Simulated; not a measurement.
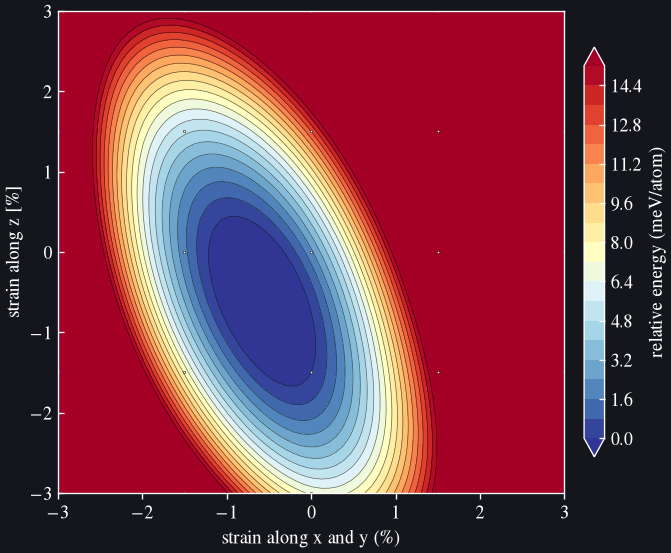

Rh (Fm-3m, No. 225; 1 atom in the cell). The cell is strained homogeneously, by one strain along x and y and another along z, with fractional coordinates fixed (x, y and z along the cube axes). The first coordinate is: strain along x and y; the second: strain along z. The scan uses a 5 × 5 grid. All energies are given in meV/atom relative to the lowest grid point. The reference cell is the one listed in the database, not relaxed at this level. All numbers below come from DFT PBEsol, scalar-relativistic, plane waves, PAW. Settings: cutoff 420 eV, k-mesh 22×22×22, gaussian smearing 0.15 eV, no spin polarisation.

The picture shows filled contours, dots at the grid points, one colour for all values above the top of the scale. Between grid points the surface is interpolated.

### Estimate the clamped-ion elastic constants that this map fixes.

With the cell volume of 13.8 Å³, the curvatures of the interpolated surface at its minimum give C₁₁ + C₂₂ + 2C₁₂ ≈ 1300 GPa, C₃₃ ≈ 470 GPa and C₁₃ + C₂₃ ≈ 410 GPa (clamped ions, Cartesian axes of the cell). A stretch of 1 % along z with free sides (kept equal in x and y) would change the in-plane lengths by about −0.31 %.
